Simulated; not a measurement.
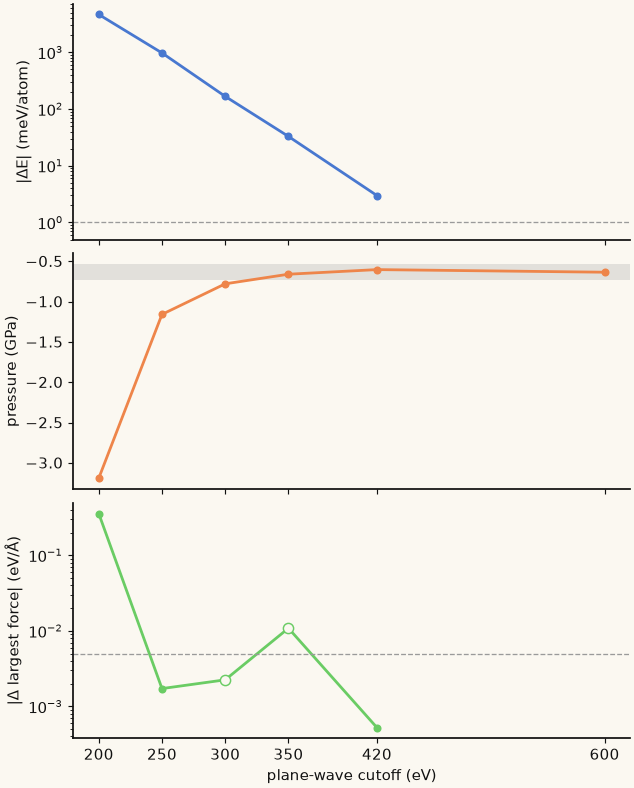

One cell, run at 6 values of the plane-wave cutoff (density cutoff scaled with it).
The run: Hf$_{3}$N$_{2}$ (P1, 5 atoms in the cell), by the program, DFT PBEsol, scalar-relativistic, plane waves, PAW; 10×10×10 k-mesh, Gaussian smearing of 0.1 eV.
ΔE is the free energy less its value at the largest setting, 600 eV.
Dashed lines or grey bands mark the tolerance: 1 meV/atom, 0.1 GPa and 0.005 eV/Å.
On logarithmic panels, open markers lie below the reference value and filled ones above.
The pressure holds the program's Pulay correction for the finite basis; without it, low cutoffs would be much further off.
The atoms sit off their equilibrium sites.

Question: What is enough for the free energy to 1 meV/atom?

Answer: The free energy at the last setting but one, 420 eV, is still more than 1 meV/atom from the largest setting's value, so the scan doesn't show it converged. It is off by 4700 meV/atom at 200 eV, 170 meV/atom at 300 eV and 3 meV/atom at 420 eV (always above it). The smaller bases give higher energies, which fall towards the limit as the basis grows.

Question: And the pressure, to 0.1 GPa?

Answer: The pressure is within 0.1 GPa of the largest setting's value from 350 eV on. It is −3.2 GPa at 200 eV, −1.2 GPa at 250 eV, −0.8 GPa at 300 eV and −0.6 GPa at 600 eV.

Question: How does the largest force behave (tolerance 0.005 eV/Å)?

Answer: The largest force is within 0.005 eV/Å of the largest setting's value from 420 eV on. The agreement at 250 eV and 300 eV is by chance. It is off by 0.36 eV/Å at 200 eV, 0.0022 eV/Å at 300 eV and 0.011 eV/Å at 350 eV.

Run times: 6 timed runs behind this (PBEsol single point; inputs of 5 atoms) needed 69 s to 4.7 min of wall time each (median 2.1 min), on one thread of Intel Xeon at 2.7 GHz. Launch command: `dft run input.yaml --threads 1 --pin off --max-ram 2560MiB --backend cpu --events-out ev --progress --plain --runs-dir out`. The hosts were shared with other jobs. The program was a development build.
